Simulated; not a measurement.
System: LuAl₁₇N₁₈ (cell with a defect).

```
Lu Al N
1.0
    -4.69531   -2.71084    5.01802
     4.69531   -2.71084    5.01802
     0.00000    5.42167    5.01802
Lu Al N
1 17 18
Direct
  0.60805 0.60805 0.27472
  0.61242 0.27319 0.61361
  0.27319 0.94694 0.27909
  0.94694 0.27319 0.27909
  0.27319 0.61242 0.61361
  0.61242 0.94694 0.93986
  0.27866 0.27866 0.94533
  0.94299 0.94299 0.60965
  0.94694 0.61242 0.93986
  0.89337 0.55651 0.56004
  0.88906 0.22151 0.88817
  0.55651 0.89337 0.56004
  0.22151 0.22151 0.55572
  0.55568 0.55568 0.87982
  0.89337 0.89337 0.22318
  0.55568 0.21315 0.22235
  0.22151 0.88906 0.88817
  0.21315 0.55568 0.22235
  0.75085 0.75085 0.41751
  0.73943 0.40313 0.73557
  0.40313 0.06890 0.40609
  0.06890 0.40313 0.40609
  0.40313 0.73943 0.73557
  0.73943 0.06890 0.06980
  0.40770 0.40770 0.07436
  0.07134 0.07134 0.73801
  0.06890 0.73943 0.06980
  0.68931 0.31826 0.35598
  0.68283 0.01831 0.68498
  0.31826 0.68931 0.35598
  0.01831 0.01831 0.34950
  0.34996 0.34996 0.68298
  0.68931 0.68931 0.98492
  0.34996 0.01631 0.01663
  0.01831 0.68283 0.68498
  0.01631 0.34996 0.01663
```

The calculation used an electronic-structure code, DFT PBE, scalar-relativistic, plane waves, PAW.

Question: What can the converged valence pseudo-density and electron localisation function tell about the bonding?

Answer: Al–N (1.88 Å): ρ at the midpoint is about 0.68 e/Å³; the ELF peaks at about 0.90 between the atoms (a polar covalent bond).
Lu–N (2.11 Å): ρ at the midpoint is about 0.71 e/Å³; the ELF peaks at about 0.85 in the valence shell of N, 0.6 Å from its nucleus, and drops to about 0.20 between the two atoms: no localised pair shows between them.
Al–N (1.91 Å): the density is about 0.67 e/Å³ at the midpoint; the ELF peaks at about 0.90 in the valence shell of N, 0.8 Å from its nucleus, and is about 0.85 at the midpoint.
Al–N (1.94 Å): ρ is about 0.62 e/Å³ halfway; the ELF peaks at about 0.90 between the atoms.

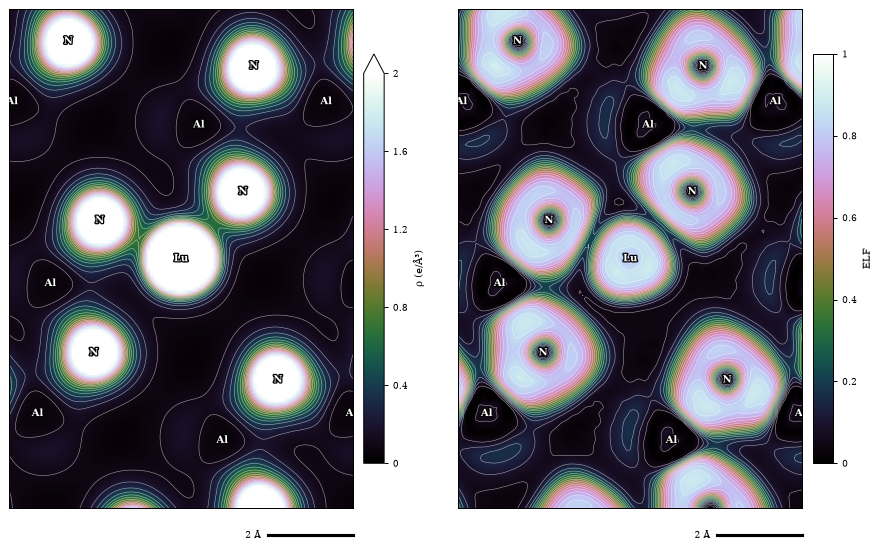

Computed valence pseudo-density and electron localisation function on the (011̄) plane of the calculation cell, in this order. 

The PBE relaxation behind this (36 atoms in its input) needed 17 s on 8 threads of Arm Neoverse V1, with a peak memory of 0.68 GiB. Launch command: `dft run input.yaml --threads 8 --pin off --max-ram 16384MiB --backend cpu --events-out ev --progress --plain --runs-dir out`. The host was shared, and the program was a development build.
